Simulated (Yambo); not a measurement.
System: rocksalt PbSe, space group Fm-3m (No. 225), 2 atoms in the primitive cell; cubic a = 6.121 Å. Starting point: PBE, PseudoDojo 0.4.1 SR PBE standard, no spin polarisation, no spin-orbit coupling, 4×4×4 k mesh, 707 eV cutoff, fixed occupations (Yambo). Many-body step: HF with cutoff of exchange and Vxc 52 Ry.

In PBE the smallest gap over these k points is 0.31 eV, with direct gaps of 0.31 eV at L and 6.59 eV at Γ.

**What does HF give?**

Over the k points that were corrected, the smallest gap goes from 0.31 eV in PBE (direct at L) to 4.94 eV in HF (direct at L), a change of +4.63 eV. Counted from the valence top, the lowest empty level moves by +4.63 eV at L and +5.54 eV at Γ: a spread of 0.91 eV on a mean of 5.09 eV, so one scissor shift doesn't describe this level. The top filled level also moves against the valence top, by −1.73 eV at Γ.

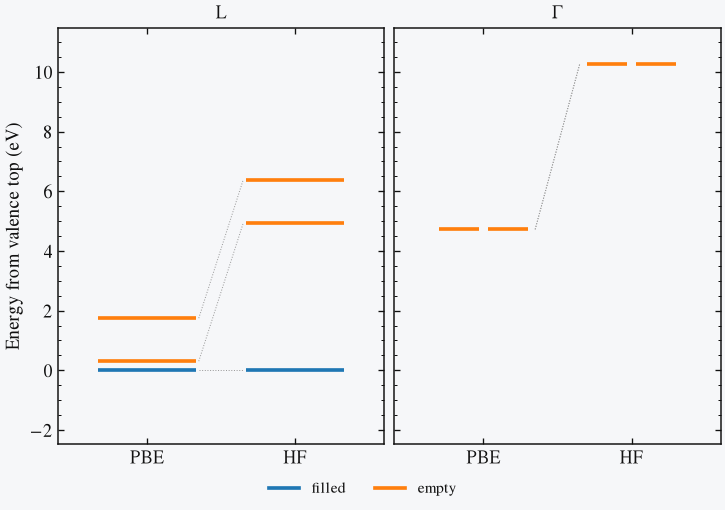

Levels at L and Γ in PBE and in HF, each set counted from its own valence top. Only the states that were corrected are drawn, so degenerate partners can be missing.

```
k point  PBE direct gap (eV)  HF direct gap (eV)
      L                 0.31                4.94
      Γ                 6.59               13.85
```

Hartree-Fock has no screening and overstates gaps by far. The k mesh is coarse (spacing up to 0.44 Å⁻¹), so the values aren't converged. The potentials hold a filled d shell without the s and p states of that shell, which can shift GW and Hartree-Fock gaps by tenths of an eV. Spin-orbit coupling is left out, which matters for Pb and Se.

Run time: the Yambo run behind this (2 atoms in its input) took 2.5 s of wall time on one thread of Arm Neoverse V1. The host was shared, so the time is rough. The ground-state run before it isn't counted.
